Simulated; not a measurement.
Start from this file.

```xyz
24
Lattice="4.5146 0.0000 0.0000 1.1334 6.2809 0.0000 0.0000 0.0000 25.7576" Properties=species:S:1:pos:R:3 pbc="T T T"
Si    3.2848    4.9734    7.5301
Si    1.1614    3.8752    8.1480
Mo    3.4105    2.6534    8.6910
Si    1.1309    1.4255    9.0884
Si    3.4049    0.2202    9.3660
Mo    2.2845    5.2739    9.9856
Si    4.5288    4.0607   10.4292
Si    2.2893    2.8249   10.9115
Mo    4.5335    1.6199   11.4124
Si    2.2703    0.4025   11.8224
Si    1.1429    5.4856   12.3027
Mo    3.3880    4.2657   12.7637
Si    1.1261    3.0417   13.2406
Si    3.3889    1.8270   13.7172
Mo    1.1276    0.6106   14.1877
Si    4.5096    5.6792   14.6709
Si    2.2598    4.4691   15.1210
Mo    4.5066    3.2496   15.5285
Si    2.2502    2.0182   16.0698
Si    4.4832    0.8161   16.5891
Mo    3.3882    5.8538   16.9222
Si    1.1164    4.6377   17.4154
Si    3.3764    3.4050   17.8664
Mo    1.1150    2.2549   18.2275
```

**What does this file describe?**

The stoichiometry is Si₂Mo. Atoms per cell: 24 (16 Si, 8 Mo).

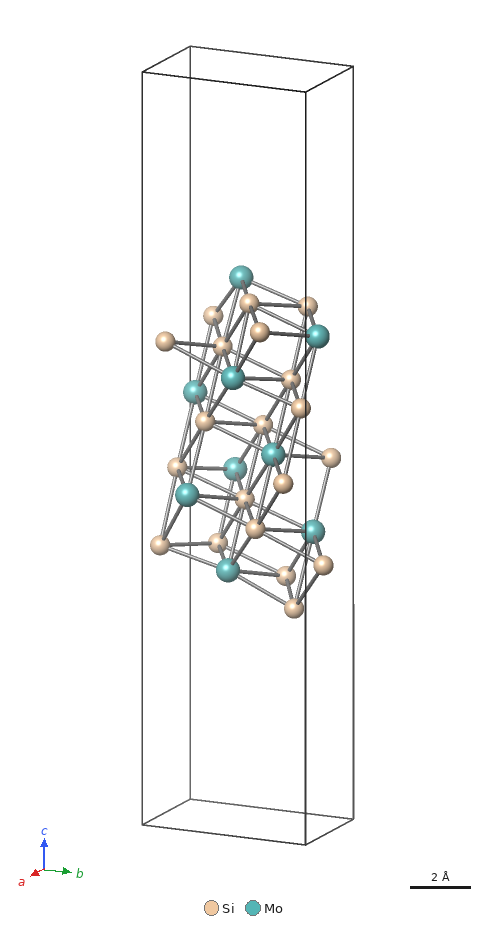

An orthographic ball-and-stick view of the structure, slightly off an axis. The parallelepiped is the simulation cell. Colours: silicon light orange, molybdenum teal.

Its origin is a structure based on an entry of the Crystallography Open Database, from which, or from its relaxed cell, a slab was cut. The atoms were relaxed in a fixed cell with DFT PBEsol, scalar-relativistic, plane waves, PAW.

The PBEsol relaxation behind this (24 atoms in its input) took 17 min on 2 threads of AMD EPYC 7R43 (Zen 3), with a peak memory of 2.3 GiB. Launch command: `dft run input.yaml --threads 2 --pin off --max-ram 5120MiB --backend cpu --events-out ev --progress --plain --runs-dir out`. The host was shared, so the time is rough. The program was a development build.
